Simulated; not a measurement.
System: InP, space group F-43m (No. 216).

Starting cell:
```
CELL_PARAMETERS angstrom
0.00000 2.93050 2.93050
2.93050 0.00000 2.93050
2.93050 2.93050 0.00000
ATOMIC_POSITIONS crystal
In 0.00000 0.00000 0.00000
P 0.75000 0.75000 0.75000
```

Computed with an electronic-structure code: plane-wave DFT, no spin polarisation; energies at scaled volumes of the given cell, shape and fractions fixed, counted from the fit's minimum, third-order Birch-Murnaghan fit. Level: PBE.

- k mesh: 8×8×8
- occupations: Fermi–Dirac
- smearing width: 0.05 eV
- potentials: built-in PAW large core
- wave cutoff: 420 eV
- density cutoff: 1680 eV

What does the calculation give for the energy and pressure against volume? The volume takes the values 23.66, 24.16, 24.66, 25.17, 25.67, 26.17, 26.68 Å³/atom.

A third-order Birch–Murnaghan fit gives V0 = 26.45 Å³/atom, B0 = 59.7 GPa and B′ = 4.6. The energy falls from 67.83 meV/atom at volume 23.66 Å³/atom to 0.35 meV/atom at 26.68 Å³/atom. The pressure falls from 8.63 GPa at volume 23.66 Å³/atom to −0.49 GPa at 26.68 Å³/atom, and changes sign near 26.46 Å³/atom.

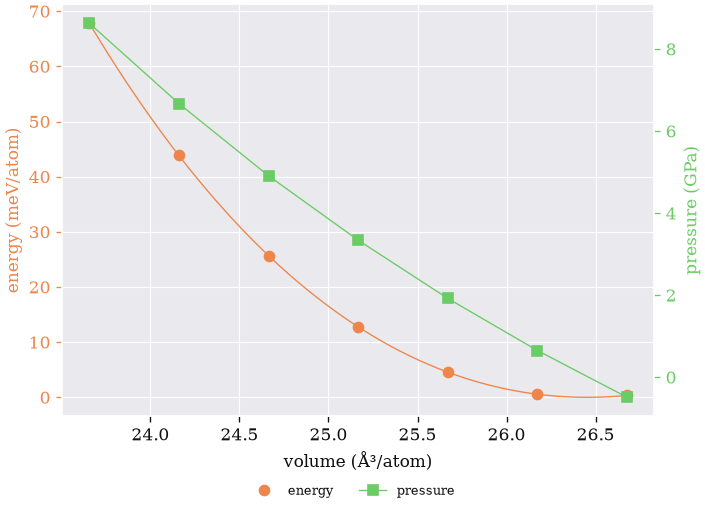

The PBE equation of state behind this (2 atoms in its input) needed 8.5 s of wall time on 2 threads of Arm Neoverse V1. The host was shared with other jobs. The program was a development build.
